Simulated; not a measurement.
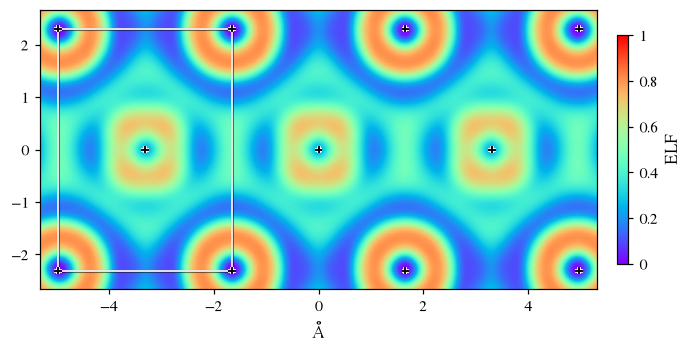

The electron localisation function on a plane through atoms (crosses mark nuclei in the plane).

All numbers below come from an electronic-structure code, DFT PBEsol, scalar-relativistic, plane waves, PAW.

Candidates:
A. Sc, a = 3.21 Å, b = 3.21 Å, c = 4.77 Å, α = 90.00°, β = 90.00°, γ = 90.00°. Space group I4/mmm; changed on purpose from its base cell (strain +0.000 along x and y, +0.050 along z, atoms carried along); computed pressure about −2 GPa in this cell; computed without spin polarisation.
B. ZrOs, a = 3.31 Å, b = 3.31 Å, c = 3.21 Å, α = 90.00°, β = 90.00°, γ = 90.00°. Space group P4/mmm; changed on purpose from its base cell (strain +0.015 along x and y, -0.015 along z, atoms carried along); computed pressure about −6 GPa in this cell; computed without spin polarisation.

Q: Which candidate gave the map?

A: Candidate B: ZrOs on the (101) plane of the conventional cell, which holds Zr and Os. Zr–Os (2.84 Å): the ELF is about 0.30 at the midpoint. Zr–Zr (3.31 Å): the ELF is about 0.20 at the midpoint: no shared electron pair shows on this line.

Run times: of two timed runs behind this (PBEsol single point), the shorter took 7.9 s of wall time and the longer 8.9 s, on one thread of Arm Neoverse V1 or Arm Neoverse V2. The hosts were shared with other jobs. The program was a development build.
